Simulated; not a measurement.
Input structure:

```xyz
4
Lattice="3.9357 0.0000 0.0000 -1.9679 3.4084 0.0000 0.0000 0.0000 6.5037" Properties=species:S:1:pos:R:3 pbc="T T T"
Ge    1.9679    1.1361    0.4103
Ge    0.0000    2.2723    3.6621
Ge    1.9679    1.1361    2.8415
Ge    0.0000    2.2723    6.0934
```

Work out the structure from the coordinates.

Answer. The element is germanium. It is primitive hexagonal, space group P6_3/mmc (No. 194). Type of structure: hexagonal diamond (lonsdaleite type). The cell holds four atoms. Ge is coordinated by four Ge in a tetrahedral arrangement at 2.42 to 2.43 Å. The bonds build a three-dimensional framework.

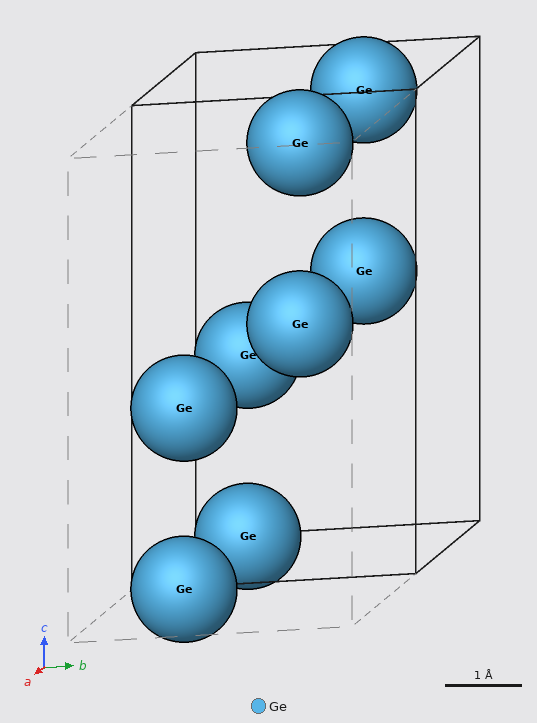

The structure above is drawn in spheres-only style and viewed slightly off an axis. The conventional unit cell (solid box) is repeated to 2×1×1 cells.

The cell started as a structure listed in the Materials Project. Later steps of the study changed the cell or its atoms. It was run through an electronic-structure code as a DFT input.

The run behind this (4 atoms in its input, 3 SCF iterations) took 62 s of wall time on one thread of Intel Xeon at 2.5 GHz (Skylake/Cascade Lake), with a peak memory of 0.68 GiB. The host was shared with other jobs. The program was a development build.
